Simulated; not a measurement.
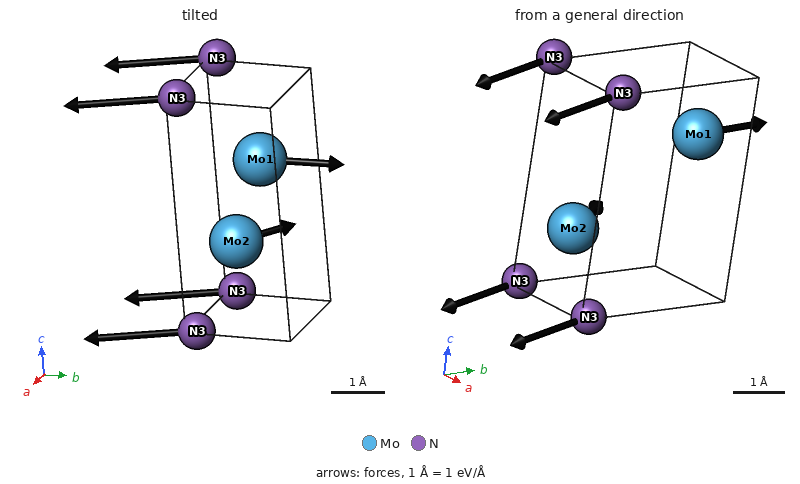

Spheres-only drawing of the structure, looking slightly off an axis and from a general direction. The cell (the run's own, in a reduced setting) is outlined; an atom on or near a face, edge or corner is repeated at each equivalent position. The arrows are the computed forces on the atoms.

System: Mo₂N. Method used: unnamed code, DFT PBEsol, scalar-relativistic, plane waves, PAW. It ran with a kinetic-energy cutoff of 420 eV, k-points about 0.14 Å⁻¹ apart, Gaussian smearing of 0.15 eV, no spin polarisation.

Question: Judging by the arrows, is the geometry relaxed?

Answer: No. The atoms still feel forces of up to about 1.8 eV/Å, far above a usual threshold of 0.01 to 0.03 eV/Å.

Question: Where is the maximum force, and how large is it?

Answer: N3, about 1.8 eV/Å.

Question: Mean force by element?

Answer: Mean magnitudes: about Mo 0.94 eV/Å, N 1.8 eV/Å.

Origin of the cell: a structure listed in the Materials Project. The cell was then strained or its atoms displaced on purpose. It was the input of a calculation with the program.

Timing: the PBEsol single point behind this (3 atoms in its input) took 40 s (wall time) on 2 threads of Intel Xeon 6975P-C (Granite Rapids), with a peak memory of 2.2 GiB. The host was shared with other jobs. The program was a development build.
